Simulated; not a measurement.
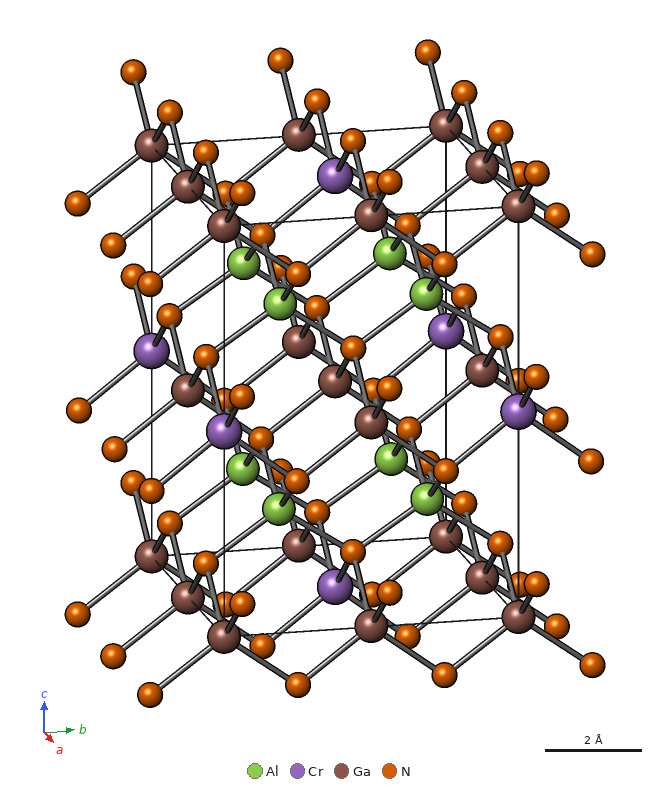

View slightly off an axis, drawn as a ball-and-stick model. The conventional unit cell is drawn as a box. Some atoms of the next cells are drawn as well.

The cell measures a = 6.337 Å, b = 6.337 Å, c = 8.926 Å, α = 90.00°, β = 90.00°, γ = 90.00°.

Pairs joined by sticks: Al–N up to 2.40 Å, Cr–N up to 2.73 Å, Ga–N up to 2.49 Å (cut-off distances).

The composition is Al4CrGa3N8.

**What are the crystal system and the lattice centring?**

Body-centred tetragonal.

**Describe the environment of the Cr atoms.**

Each Cr has four N in a tetrahedral arrangement at about 2.0 Å.

**What are the neighbours of Al?**

Each Al has four N in a tetrahedral arrangement at about 1.9 Å.

**Does the bonding give isolated units, chains, sheets or a framework?**

The bonds build a three-dimensional framework.

The structure was taken from a structure listed in the Materials Project, repeated into a supercell with a point defect put in. The atoms were relaxed in a fixed cell with the program, DFT PBE, scalar-relativistic, plane waves, PAW.

The PBE relaxation behind this (16 atoms in its input) took 23 s on 4 threads of Intel Xeon 6975P-C (Granite Rapids), with a peak memory of 0.9 GiB. Launch command: `dft run input.yaml --threads 4 --pin off --max-ram 8192MiB --backend cpu --events-out ev --progress --plain --runs-dir out`. The host was shared with other jobs. The program was a development build.
